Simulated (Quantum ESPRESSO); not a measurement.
Run report: Be, projected density-of-states run (part 1 of 2)

System: Be (P6₃/mmc, 2 atoms in the cell).
Method: Kohn-Sham DFT of a periodic cell, Q2D, PseudoDojo 0.4 SR PBE stringent, spin-polarised (Quantum ESPRESSO 7.5).

The structure derives from an entry of the Crystallography Open Database.

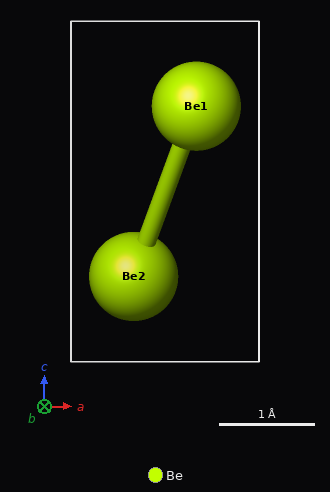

*The structure as given in the input (ball-and-stick view of the cell of the calculation, along the b axis; atoms are numbered from 1 in the order of the input).*

### Key numbers

- outcome: converged
- space group (tolerance 0.01 Å): P6₃/mmc (194)
- electrons treated: 8
- free energy: −762.9404 eV
- Fermi energy: 8.178 eV
- gap on the k-point mesh: none (metallic)
- net moment of the cell: 0.00 μB
- integrated absolute moment: 0.00 μB
- pressure: −7.76 GPa
- largest force (length of the vector): under 0.001 eV/Å
- hardware: 1 thread of Arm Neoverse V1, 24 GiB of memory available, shared host
- wall time: 2.3 min
- peak memory: 0.26 GiB

### Notes

Settings noted for this run: conv_thr set to 1e-05; mixing_mode set to local-TF. The settings depart from the standard set-up of this series, which can bear on the numbers. Also noted for this run: potentials made for another functional. Points of doubt noted for this run: potentials made for another functional.

### Input
```
&CONTROL
  calculation = 'scf'
  prefix = 'pwscf'
  outdir = './tmp'
  pseudo_dir = './pseudo'
  tprnfor = .true.
  tstress = .true.
  disk_io = 'low'
/
&SYSTEM
  ibrav = 0
  nat = 2
  ntyp = 2
  ecutwfc = 106
  nbnd = 12
  input_dft = 'q2d'
  occupations = 'smearing'
  smearing = 'fd'
  degauss = 0.00734986
  nspin = 2
  starting_magnetization(1) = 0.125
  starting_magnetization(2) = -0.125
/
&ELECTRONS
  conv_thr = 1d-05
  electron_maxstep = 120
  mixing_beta = 0.3
  mixing_mode = 'local-TF'
/
ATOMIC_SPECIES
Be1    9.0122 Be.upf
Be2    9.0122 Be.upf
CELL_PARAMETERS angstrom
   2.2853000000    0.0000000000    0.0000000000
  -1.1426500000    1.9791278553    0.0000000000
   0.0000000000    0.0000000000    3.5842000000
ATOMIC_POSITIONS angstrom
Be1    1.1426500001    0.6597092850    2.6881500000
Be2   -0.0000000001    1.3194185703    0.8960500000
K_POINTS automatic
13 13 8 0 0 0
```

### File pp_density.in
```
&INPUTPP
  prefix = 'pwscf'
  outdir = './tmp'
  filplot = 'density.dat'
  plot_num = 0
/
&PLOT
  nfile = 1
  filepp(1) = 'density.dat'
  iflag = 3
  output_format = 6
  fileout = 'density.cube'
/
```

### File pp_potential.in
```
&INPUTPP
  prefix = 'pwscf'
  outdir = './tmp'
  filplot = 'potential.dat'
  plot_num = 11
/
&PLOT
  nfile = 1
  filepp(1) = 'potential.dat'
  iflag = 3
  output_format = 6
  fileout = 'potential.cube'
/
```

### File pp_spin.in
```
&INPUTPP
  prefix = 'pwscf'
  outdir = './tmp'
  filplot = 'spin.dat'
  plot_num = 6
/
&PLOT
  nfile = 1
  filepp(1) = 'spin.dat'
  iflag = 3
  output_format = 6
  fileout = 'spin.cube'
/
```

### File pp_elf.in
```
&INPUTPP
  prefix = 'pwscf'
  outdir = './tmp'
  filplot = 'elf.dat'
  plot_num = 8
/
&PLOT
  nfile = 1
  filepp(1) = 'elf.dat'
  iflag = 3
  output_format = 6
  fileout = 'elf.cube'
/
```

### File nscf.in
```
&CONTROL
  calculation = 'nscf'
  prefix = 'pwscf'
  outdir = './tmp'
  pseudo_dir = './pseudo'
  disk_io = 'low'
/
&SYSTEM
  ibrav = 0
  nat = 2
  ntyp = 2
  ecutwfc = 106
  nbnd = 12
  input_dft = 'q2d'
  occupations = 'tetrahedra_opt'
  nspin = 2
  starting_magnetization(1) = 0.125
  starting_magnetization(2) = -0.125
/
&ELECTRONS
  conv_thr = 1d-08
  electron_maxstep = 120
  mixing_beta = 0.3
  mixing_mode = 'local-TF'
/
ATOMIC_SPECIES
Be1    9.0122 Be.upf
Be2    9.0122 Be.upf
CELL_PARAMETERS angstrom
   2.2853000000    0.0000000000    0.0000000000
  -1.1426500000    1.9791278553    0.0000000000
   0.0000000000    0.0000000000    3.5842000000
ATOMIC_POSITIONS angstrom
Be1    1.1426500001    0.6597092850    2.6881500000
Be2   -0.0000000001    1.3194185703    0.8960500000
K_POINTS automatic
20 20 12 0 0 0
```

### File projwfc.in
```
&PROJWFC
  prefix = 'pwscf'
  outdir = './tmp'
  filpdos = 'p'
  Emin = -7
  Emax = 18
  DeltaE = 0.05
/
```

Run as:
```bash
OMP_NUM_THREADS=1 pw.x -in pw.in > pw.out
OMP_NUM_THREADS=1 pp.x -in pp_density.in > pp_density.out
OMP_NUM_THREADS=1 pp.x -in pp_potential.in > pp_potential.out
OMP_NUM_THREADS=1 pp.x -in pp_spin.in > pp_spin.out
OMP_NUM_THREADS=1 pp.x -in pp_elf.in > pp_elf.out
OMP_NUM_THREADS=1 pw.x -in nscf.in > nscf.out
OMP_NUM_THREADS=1 projwfc.x -in projwfc.in > projwfc.out
```

### What the program printed
```
This program is part of the open-source Quantum ESPRESSO suite
     for quantum simulation of materials; please cite
         "P. Giannozzi et al., J. Phys.:Condens. Matter 21 395502 (2009);
         "P. Giannozzi et al., J. Phys.:Condens. Matter 29 465901 (2017);
         "P. Giannozzi et al., J. Chem. Phys. 152 154105 (2020);
          URL
     in publications or presentations arising from this work. More details at

     IMPORTANT: XC functional enforced from input :
     Exchange-correlation= Q2D
                           (   1   4  19  12   0   0   0)
     Any further DFT definition will be discarded
     Please, verify this is what you really want

     Message from routine setup:
     using ibrav=0 with symmetry is DISCOURAGED, use correct ibrav instead

     G-vector sticks info
     --------------------
     sticks:   dense  smooth     PW     G-vecs:    dense   smooth      PW
     Sum         547     547    163                16119    16119    2671

     Using Slab Decomposition

     bravais-lattice index     =            0
     lattice parameter (alat)  =       4.3186  a.u.
     unit-cell volume          =     109.3971 (a.u.)^3
     number of atoms/cell      =            2
     number of atomic types    =            2
     number of electrons       =         8.00
     number of Kohn-Sham states=           12
     kinetic-energy cutoff     =     106.0000  Ry
     charge density cutoff     =     424.0000  Ry
     scf convergence threshold =      1.0E-05
     mixing beta               =       0.3000
     number of iterations used =            8  local-TF  mixing
     Exchange-correlation= Q2D
                           (   1   4  19  12   0   0   0)

     celldm(1)=   4.318591  celldm(2)=   0.000000  celldm(3)=   0.000000
     celldm(4)=   0.000000  celldm(5)=   0.000000  celldm(6)=   0.000000

     crystal axes: (cart. coord. in units of alat)
               a(1) = (   1.000000   0.000000   0.000000 )
               a(2) = (  -0.500000   0.866025   0.000000 )
               a(3) = (   0.000000   0.000000   1.568372 )

     reciprocal axes: (cart. coord. in units 2 pi/alat)
               b(1) = (  1.000000  0.577350 -0.000000 )
               b(2) = (  0.000000  1.154701  0.000000 )
               b(3) = (  0.000000 -0.000000  0.637604 )

     PseudoPot. # 1 for Be read from file:
     Be.upf
     Pseudo is Norm-conserving, Zval =  4.0
     Generated using ONCVPSP code by D. R. Hamann
     Using radial grid of 1358 points,  4 beta functions with:
                l(1) =   0
                l(2) =   0
                l(3) =   1
                l(4) =   1

     PseudoPot. # 2 for Be read from file:
     Be.upf
     Pseudo is Norm-conserving, Zval =  4.0
     Generated using ONCVPSP code by D. R. Hamann
     Using radial grid of 1358 points,  4 beta functions with:
                l(1) =   0
                l(2) =   0
                l(3) =   1
                l(4) =   1

     atomic species   valence    mass     pseudopotential
     Be1               4.00     9.01220     Be( 1.00)
     Be2               4.00     9.01220     Be( 1.00)

     Starting magnetic structure
     atomic species   magnetization
     Be1             0.125
     Be2            -0.125

     12 Sym. Ops. (no inversion) found ( 6 have fractional translation)

   Cartesian axes

     site n.     atom                  positions (alat units)
         1        Be1    tau(   1) = (   0.5000000   0.2886751   1.1762788  )
         2        Be2    tau(   2) = (  -0.0000000   0.5773503   0.3920929  )

     number of k points=   105  Fermi-Dirac smearing, width (Ry)=  0.0073

     Number of k-points >= 100: set verbosity='high' to print them.

     Dense  grid:    16119 G-vectors     FFT dimensions: (  30,  30,  48)

     Generating pointlists ...
     new r_m :   0.4017 (alat units)  1.7347 (a.u.) for type    1
     new r_m :   0.4017 (alat units)  1.7347 (a.u.) for type    2

     Initial potential from superposition of free atoms

     starting charge       7.9996, renormalised to       8.0000
     Starting wfcs are    4 randomized atomic wfcs +    8 random wfcs

     Self-consistent Calculation

     iteration #  1     ecut=   106.00 Ry     beta= 0.30
     Davidson diagonalization with overlap
     ethr =  1.00E-02,  avg # of iterations =  6.9

     Threshold (ethr) on eigenvalues was too large:
     Diagonalizing with lowered threshold

     Davidson diagonalization with overlap
     ethr =  5.23E-04,  avg # of iterations =  1.1

     total energy              =     -56.06557577 Ry
     estimated scf accuracy    <       0.04185737 Ry

     total magnetization       =     0.00 Bohr mag/cell
     absolute magnetization    =     0.06 Bohr mag/cell

     iteration #  2     ecut=   106.00 Ry     beta= 0.30
     Davidson diagonalization with overlap
     ethr =  5.23E-04,  avg # of iterations =  1.0

     total energy              =     -56.07465862 Ry
     estimated scf accuracy    <       0.02129185 Ry

     total magnetization       =     0.00 Bohr mag/cell
     absolute magnetization    =     0.05 Bohr mag/cell

     iteration #  3     ecut=   106.00 Ry     beta= 0.30
     Davidson diagonalization with overlap
     ethr =  2.66E-04,  avg # of iterations =  1.1

     total energy              =     -56.07507448 Ry
     estimated scf accuracy    <       0.00008061 Ry

     total magnetization       =     0.00 Bohr mag/cell
     absolute magnetization    =     0.01 Bohr mag/cell

     iteration #  4     ecut=   106.00 Ry     beta= 0.30
     Davidson diagonalization with overlap
     ethr =  1.01E-06,  avg # of iterations =  3.1

     Magnetic moment per site  (integrated on atomic sphere of radius R)
     atom   1 (R=0.402)  charge=  3.0762  magn=  0.0000
     atom   2 (R=0.402)  charge=  3.0762  magn= -0.0000

     End of self-consistent calculation

     Number of k-points >= 100: set verbosity='high' to print the bands.

     the Fermi energy is     8.1785 ev

!    total energy              =     -56.07508250 Ry
     estimated scf accuracy    <       0.00000164 Ry
     smearing contrib. (-TS)   =      -0.00037972 Ry
     internal energy E=F+TS    =     -56.07470279 Ry

     The total energy is F=E-TS. E is the sum of the following terms:
     one-electron contribution =     -31.26070112 Ry
     hartree contribution      =       9.20135854 Ry
     xc contribution           =      -9.67401985 Ry
     ewald contribution        =     -24.34134036 Ry

     total magnetization       =     0.00 Bohr mag/cell
     absolute magnetization    =     0.00 Bohr mag/cell

     convergence has been achieved in   4 iterations

     Forces acting on atoms (cartesian axes, Ry/au):

     atom    1 type  1   force =    -0.00000000   -0.00000000    0.00000000
     atom    2 type  2   force =     0.00000000    0.00000000    0.00000000

     Total force =     0.000000     Total SCF correction =     0.000000

     Computing stress (Cartesian axis) and pressure

          total   stress  (Ry/bohr**3)                   (kbar)     P=      -77.56
  -0.00049754   0.00000000   0.00000000          -73.19        0.00        0.00
   0.00000000  -0.00049754   0.00000000            0.00      -73.19        0.00
  -0.00000000   0.00000000  -0.00058663           -0.00        0.00      -86.30

=------------------------------------------------------------------------------=
   JOB DONE.
=------------------------------------------------------------------------------=
```

### File pp_density.out
```
This program is part of the open-source Quantum ESPRESSO suite
     for quantum simulation of materials; please cite
         "P. Giannozzi et al., J. Phys.:Condens. Matter 21 395502 (2009);
         "P. Giannozzi et al., J. Phys.:Condens. Matter 29 465901 (2017);
         "P. Giannozzi et al., J. Chem. Phys. 152 154105 (2020);
          URL
     in publications or presentations arising from this work. More details at

     ./tmp/pwscf.save/

     IMPORTANT: XC functional enforced from input :
     Exchange-correlation= PBEQ2D
                           (   1   4  19  12   0   0   0)
     Any further DFT definition will be discarded
     Please, verify this is what you really want

     G-vector sticks info
     --------------------
     sticks:   dense  smooth     PW     G-vecs:    dense   smooth      PW
     Sum         547     547    163                16119    16119    2671

     Using Slab Decomposition

     Calling punch_plot, plot_num =   0
     Writing data to file  density.dat
     Reading data from file  density.dat

     Writing data to be plotted to file density.cube
     Plot Type: 3D                     Output format: Gaussian cube

=------------------------------------------------------------------------------=
   JOB DONE.
=------------------------------------------------------------------------------=
```
